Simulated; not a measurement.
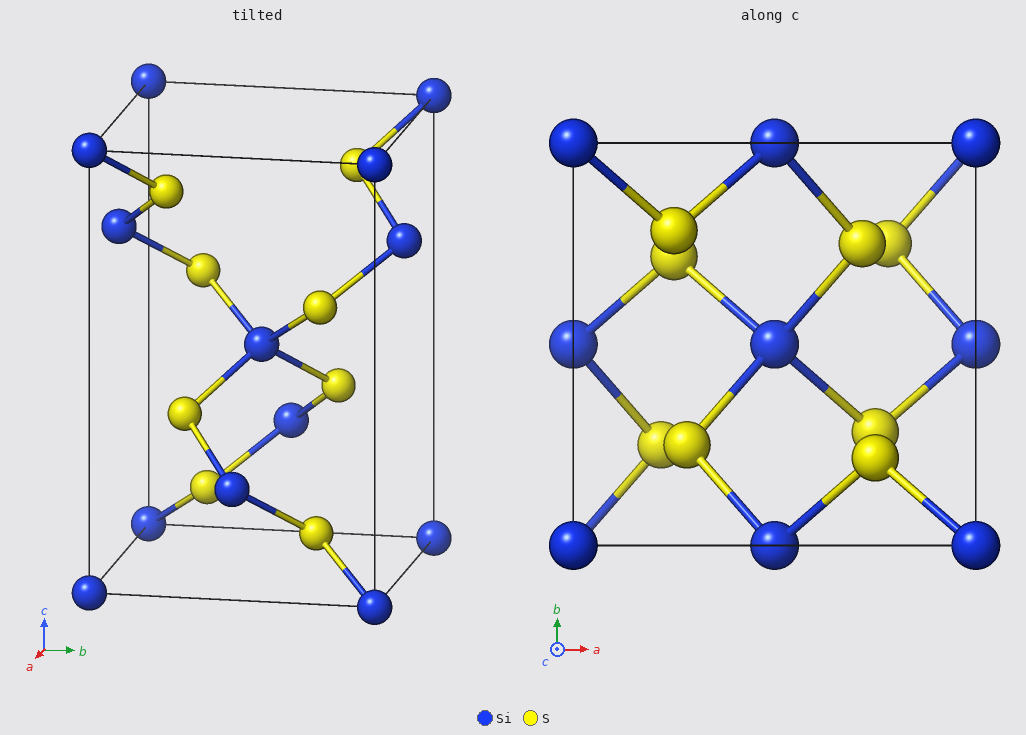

The figure gives a ball-and-stick picture of the atoms, viewed slightly off an axis and along the c axis. Atoms at the boundary of the conventional unit cell (the box) are drawn once for each face, edge or corner they touch. Cell: a = 5.55 Å, b = 5.55 Å, c = 8.70 Å, α = 90.00°, β = 90.00°, γ = 90.00°.

The structure was taken from a structure as deposited in the Crystallography Open Database. Earlier steps of the study may have refined or changed the cell and positions. A calculation with the program used it as input.

### Characterise what is shown.

The stoichiometry is SiS$_{2}$. The symmetry is that of I-42d (No. 122), on a body-centred tetragonal lattice. Cell content 4 Si, 8 S; Z = 4. Si bonds to four S in a distorted tetrahedral arrangement at about 2.1 Å. The coordination shell of S holds two Si in a bent arrangement at about 2.1 Å. The bonds build a three-dimensional framework.

Run with DFT r2SCAN, scalar-relativistic, plane waves, PAW and these settings: 500 eV cutoff, k-points about 0.27 Å⁻¹ apart, Gaussian smearing of 0.02 eV, no spin polarisation.

### Is the electronic structure metallic or gapped?

An insulator at this level, with a gap of 3.53 eV, indirect.

### Predict the Bader charges.

Si +2.67 e; S -1.33 e.

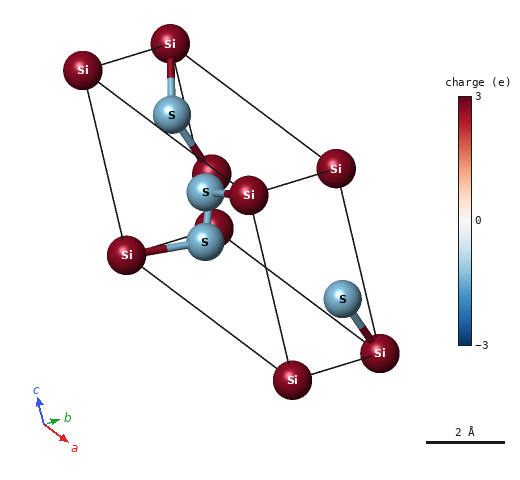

The atoms coloured by those charges. The run's cell of 6 atoms is drawn in a reduced setting, so axes and origin can differ from the first picture.

### Do the forces and the stress vanish for this geometry?

Yes. All forces vanish to within 0.01 eV/Å. The pressure is 0.0 GPa, close to zero.

Time and hardware: a run of the r2SCAN single point behind this (6 atoms in its input) needed 93 s of wall time on 2 threads of Arm Neoverse V1, with a peak memory of 0.85 GiB. Command: `dft run input.yaml --threads 2 --pin off --max-ram 5120MiB --backend cpu --events-out ev --progress --plain --runs-dir out`. The host was shared with other jobs. The program was a development build.
